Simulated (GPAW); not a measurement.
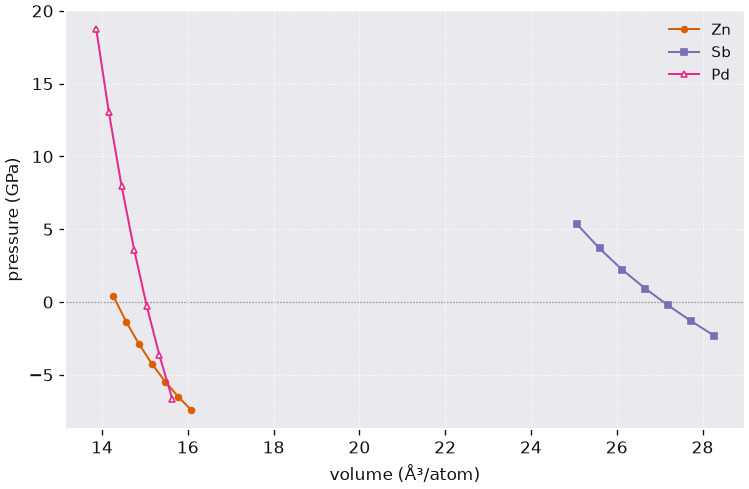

The plot gives the computed pressure against volume, with one curve for each element, for Pd, Sb and Zn (all in space group Fm-3m (No. 225)).

Computed with GPAW 26.7.0: PAW DFT in plane waves, on a grid or in atomic orbitals, no spin polarisation; energies at scaled volumes of the given cell, shape and fractions fixed, counted from the fit's minimum, third-order Birch-Murnaghan fit. Level: r2SCAN.

```tsv
setting	value
occupations	Fermi–Dirac
smearing width	0.05 eV
potentials	GPAW PAW data sets (gpaw data 1.2.1)
wave cutoff	600 eV
```

Settings that differ: Zn: k mesh 12×12×12; Sb: k mesh 10×10×10; Pd: k mesh 9×9×9.

> Order the curves by fitted equilibrium volume, smallest first.

Zn 14.336, Pd 15.023, Sb 27.100 Å³/atom.

> Order the curves by fitted bulk modulus, smallest first.

Sb 57.7, Zn 87.0, Pd 186.0 GPa.

> For Zn: how does the pressure vary with volume?

It falls from 0.44 GPa at volume 14.26 Å³/atom to −7.41 GPa at 16.08 Å³/atom, and changes sign near 14.33 Å³/atom.

> For Sb: read off the course of the pressure.

It falls from 5.37 GPa at volume 25.07 Å³/atom to −2.30 GPa at 28.27 Å³/atom, and changes sign near 27.09 Å³/atom.

> For Pd: what does the pressure do across the range?

It falls from 18.77 GPa at volume 13.865 Å³/atom to −6.63 GPa at 15.635 Å³/atom, and changes sign near 15.02 Å³/atom.

Limits of the calculation: the fit and the printed pressures may not fully agree, or the minimum may lie near the end of the range.

Time and hardware: 3 timed runs behind this (r2SCAN equation of state) took 2.1 to 3.9 min of wall time each, on one thread of various AMD EPYC and Intel Xeon processors. The hosts were shared with other jobs.
